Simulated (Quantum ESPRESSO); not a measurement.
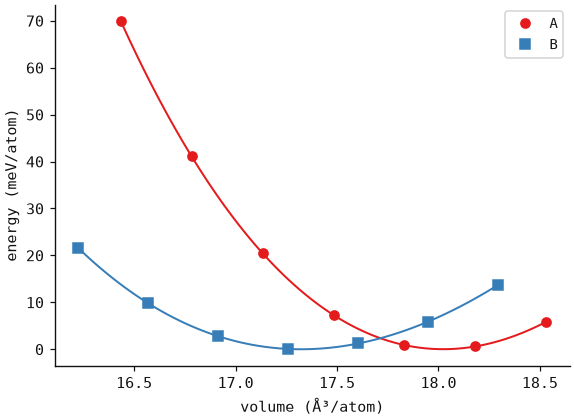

The figure compares two calculations of the energy against volume, each curve from its own zero. The first is for ScPt, space group Pm-3m (No. 221).

The cell holds 2 atoms.

Computed with Quantum ESPRESSO 7.5: plane-wave DFT, no spin polarisation; energies at scaled volumes of the given cell, shape and fractions fixed, counted from the fit's minimum, third-order Birch-Murnaghan fit. Level: PBE.

- k mesh: 8×8×8
- occupations: Fermi–Dirac
- smearing width: 0.05 eV
- potentials: SSSP 1.3 efficiency PBE
- wave cutoff: 816.3 eV
- density cutoff: 5987 eV

In the second, Pt is replaced by Cu on all its sites, which gives ScCu in the same structure.

Which of A and B is the second calculation, and what did the change do?

B. The equilibrium volume falls from 18.02 to 17.32 Å³/atom (−3.9 %) and the bulk modulus falls from 137 to 89 GPa (−35 %).

For ScPt, limits of the calculation: spin-orbit coupling left out, heavy elements.

V0 and the bulk modulus come from third-order Birch–Murnaghan fits.

Run times: of two timed runs behind this (PBE equation of state; inputs of 2 atoms), the shorter took 2.5 min of wall time and the longer 2.6 min, on one thread of Arm Neoverse V1. Launch command: `OMP_NUM_THREADS=1 pw.x -in pw.in > pw.out`. The hosts were shared, so the times are rough.
